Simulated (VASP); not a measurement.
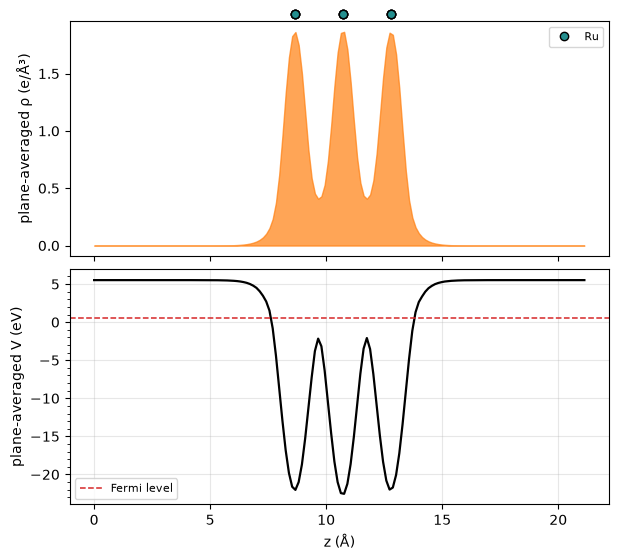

*Ru (slab). Plane average of the electrostatic potential (local pseudopotential plus Hartree) felt by an electron and of the valence electron density across the slab. Circles mark the heights of the atoms.*

These are results of Kohn-Sham DFT of a periodic cell, PBE with D3(BJ), VASP PAW PBE potentials, recommended (VASP), not measurements.

In a PAW calculation such maps are meaningful between the atoms, not at the nuclei.

### How far above the Fermi level of the calculation is the vacuum level?

4.9 eV.

### What are the slab's thickness and the vacuum gap?

The outermost nuclei are 4.1 Å apart, in 3 atomic planes; the empty part of the cell is 17.1 Å wide.

Run time: the PBE+D3(BJ) single point behind this (12 atoms in its input) needed 34 min (wall time) on one MPI rank of Intel Xeon Platinum 8375C (Ice Lake). Launch command: `mpirun -np 1 vasp_std > vasp.out`. The host was shared with other jobs.
